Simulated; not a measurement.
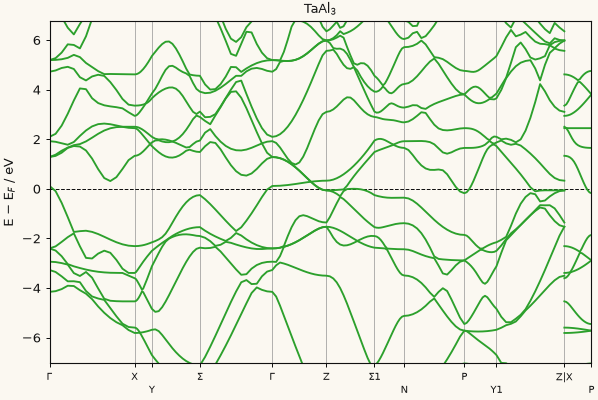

Band structure. Energies are counted from the Fermi level.

The material is TaAl3, space group I4/mmm, 4 atoms in the primitive cell; a = 3.841 Å, c = 8.540 Å (tetragonal axes).

Computed with an electronic-structure code: r2SCAN, built-in PAW, no spin polarisation, no spin-orbit coupling, 10×10×10 k mesh, 500 eV cutoff, Fermi-Dirac smearing of 0.05 eV.

Is there a gap at the Fermi level?

A metal: bands cross the Fermi level along this path.

Which levels at Y lie nearest to the Fermi level?

At Y the nearest levels lie 2.15 eV below and 1.73 eV above the Fermi level.

Spin-orbit coupling is left out, which matters for Ta. The PAW data sets were made with another functional. Bands are joined in order of energy, so crossings between the computed points show as kinks or gaps. In reduced coordinates of the cell that was run, X is (0, 0, 0.5), Y is (−0.101, 0.101, 0.5), Σ is (−0.301, 0.301, 0.301), Z is (0.5, 0.5, −0.5), Σ1 is (0.301, 0.699, −0.301), N is (0, 0.5, 0), P is (0.25, 0.25, 0.25) and Y1 is (0.5, 0.5, −0.101).

Cost: the r2SCAN band structure behind this (4 atoms in its input) took 14 s on 2 threads of Arm Neoverse V2, with a peak memory of 0.71 GiB. Launch command: `dft run input.yaml --threads 2 --pin off --max-ram 5632MiB --backend cpu --events-out ev --progress --plain --runs-dir out`. The host was shared, and the program was a development build.
